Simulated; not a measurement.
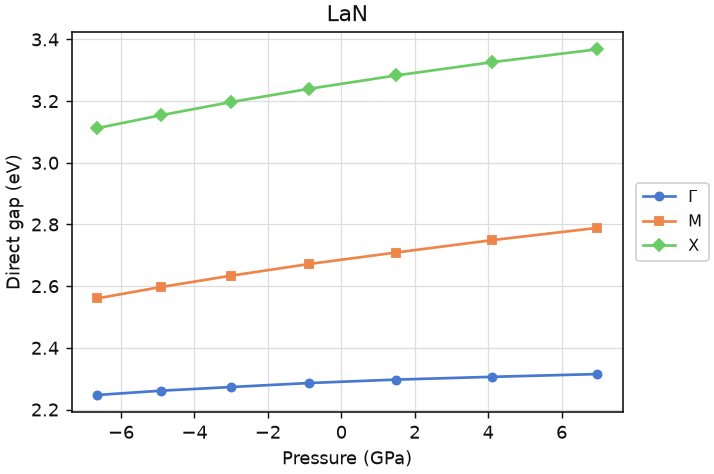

Direct gap at each named k point.

System: LaN, space group P4/nmm, 4 atoms in the cell. The cell is scaled at fixed shape and fractional positions. At 18.67 Å³/atom, a = 4.458 Å, c = 3.756 Å (tetragonal axes). Level of theory: r2SCAN, all-electron LAPW, no spin polarisation, no spin-orbit coupling, 6×6×7 k mesh, Fermi-Dirac smearing of 0.05 eV.

### How does each gap move from −6.7 GPa to 7.0 GPa?

Γ rises by 0.07 eV, M rises by 0.23 eV and X rises by 0.26 eV.

### What are the pressure coefficients?

Straight lines through the points have slopes of +5 at Γ, +17 at M and +19 at X (meV per GPa).

The values:
| pressure | Γ (eV) | M (eV) | X (eV) | volume (Å³/atom) |
| --- | --- | --- | --- | --- |
| −6.7 GPa | 2.25 | 2.56 | 3.11 | 19.79 |
| −4.9 GPa | 2.26 | 2.60 | 3.15 | 19.41 |
| −3.0 GPa | 2.27 | 2.63 | 3.20 | 19.04 |
| −0.9 GPa | 2.29 | 2.67 | 3.24 | 18.67 |
| 1.5 GPa | 2.30 | 2.71 | 3.28 | 18.29 |
| 4.1 GPa | 2.31 | 2.75 | 3.33 | 17.92 |
| 7.0 GPa | 2.31 | 2.79 | 3.37 | 17.55 |

The smallest gap on the k mesh is 1.99, 2.00, 2.00, 2.01, 2.01, 2.01 and 2.01 eV in turn; it lies up to 0.31 eV under the lowest value plotted. Spin-orbit coupling is left out, which matters for La. Semilocal functionals put the empty 4f levels of La too low. LDA, GGA and most meta-GGA functionals understate gaps. The usual form of LaN is rocksalt.

Wall times with 4 atoms in the input: r2SCAN band structure, 13 s on 4 threads of AMD EPYC 7B13 (Zen 3); r2SCAN single point (6 runs), 22 to 24 s each on 4 threads of Intel Xeon at 2.5 GHz (Skylake/Cascade Lake). Launch command: `dft run input.yaml --threads 4 --pin off --max-ram 12288MiB --backend cpu --events-out ev --progress --plain --runs-dir out`. Each time covers all that its run computed. The hosts were shared, and the program was a development build.
